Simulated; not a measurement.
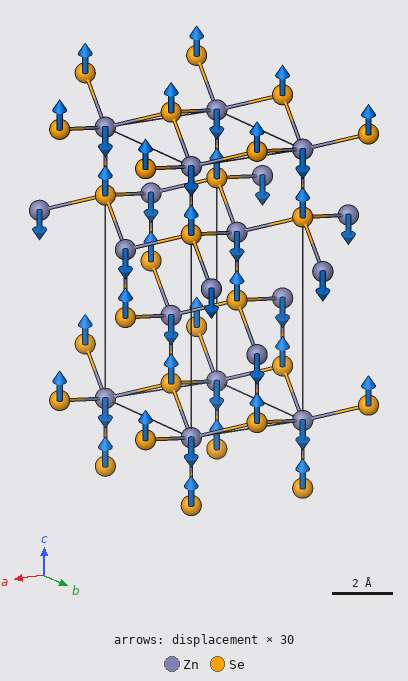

A relaxation of crystalline ZnSe (set up in R3m). The starting structure is drawn; blue arrows show the displacements (the part carried along by the change of the cell is left out), 30 times their true length.

A ball-and-stick model of the conventional cell (3 times the calculation's cell), seen from a free direction. Lengths and directions refer to the drawn axes.

Case: film's bulk on the substrate's plane, third vector and atoms relaxed.

All numbers below come from an electronic-structure code, DFT PBE, scalar-relativistic, plane waves, PAW. Set-up: plane-wave cutoff 420 eV; k-point mesh 9 × 9 × 8; occupations gaussian; smearing width 0.02 eV; no spin polarisation; cell relaxed at fixed a, b, gamma; force threshold 0.01 eV/Å; at most 50 steps.

Q: What did the optimiser do to the structure, and how much energy did it gain?

A: The energy falls by 14.7 meV per atom in 3 accepted moves (4 points after the start). Largest force component: 0.4 eV/Å at the start, 0.00053 eV/Å at the end. The pressure goes from 2.77 to 3.52 GPa. The SCF was repeated once at an unchanged geometry on a basis and grid sized afresh for the cell, which shifted the energy by 0.2 meV per atom at most. The largest moves relative to the cell, 0.039 Å, are those of Zn and Se atoms. Largest moves by element: Se 0.039 Å, Zn 0.039 Å. Cell: a = b unchanged at 3.894 Å, c 10.417 → 10.179 Å (−2.3 %). Volume −2.3 %. Some distances before and after: Se–Zn 2.604 → 2.467 Å, Se–Zn 2.410 → 2.431 Å. The space group stays R3m (No. 160).

Timing: the PBE cell relaxation behind this (2 atoms in its input) took 1.9 min (wall time) on one thread of Intel Xeon Platinum 8259CL (Skylake/Cascade Lake), with a peak memory of 0.54 GiB. Command: `dft run input.yaml --threads 1 --pin off --max-ram 2560MiB --backend cpu --events-out ev --progress --plain --runs-dir out`. The host was shared with other jobs. The program was a development build.
